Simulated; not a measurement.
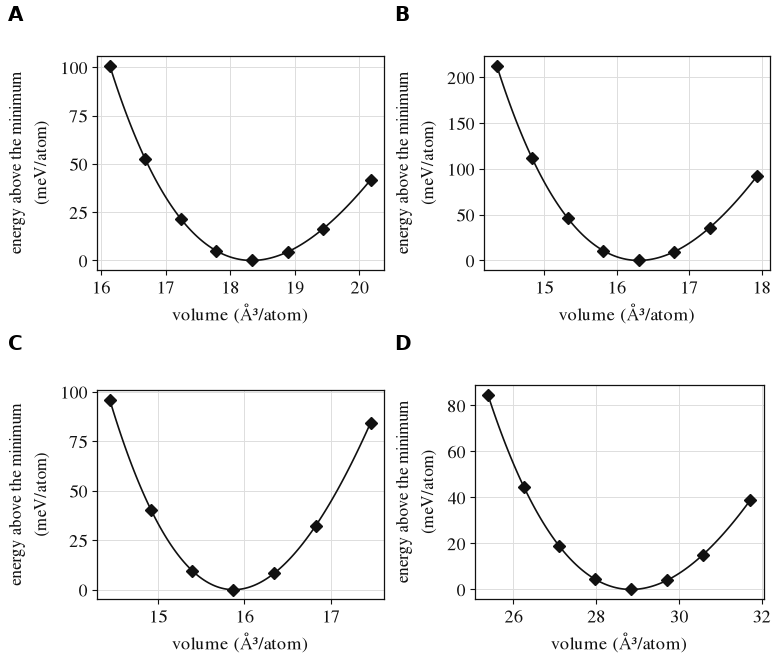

Each panel shows the energy above the minimum against volume for one of these solids: CdSe, F-43m (No. 216); InAg₃, Pm-3m (No. 221); SnPt₃, Pm-3m (No. 221); ZrSiRu, P-62m (No. 189).

How it was computed, with an electronic-structure code: third-order Birch-Murnaghan fit to density functional energies at scaled volumes of the given relaxed cell, shape and atoms relaxed at each volume (as far as symmetry leaves them free); energies count from the fitted minimum; plane waves with PAW datasets, Γ-centred k mesh. Level: r2SCAN, no spin polarisation.

### Match the panels to the solids.

A is InAg₃ (energy above the minimum from 0.1 meV/atom to 100.8 meV/atom, V0 18.33 Å³/atom, B0 90.9 GPa); B is SnPt₃ (energy above the minimum from 0.0 meV/atom to 212.6 meV/atom, V0 16.3 Å³/atom, B0 221 GPa); C is ZrSiRu (energy above the minimum from 0.0 meV/atom to 95.9 meV/atom, V0 15.87 Å³/atom, B0 202 GPa); D is CdSe (energy above the minimum from 0.0 meV/atom to 84.6 meV/atom, V0 28.84 Å³/atom, B0 51.6 GPa).

Run times: 31 of the runs behind this (inputs of 2 to 9 atoms) took 7 s to 4.1 min of wall time each (median 27 s), on 1 to 2 threads of various Arm Neoverse and Intel Xeon processors. The hosts were shared, and the program was a development build.
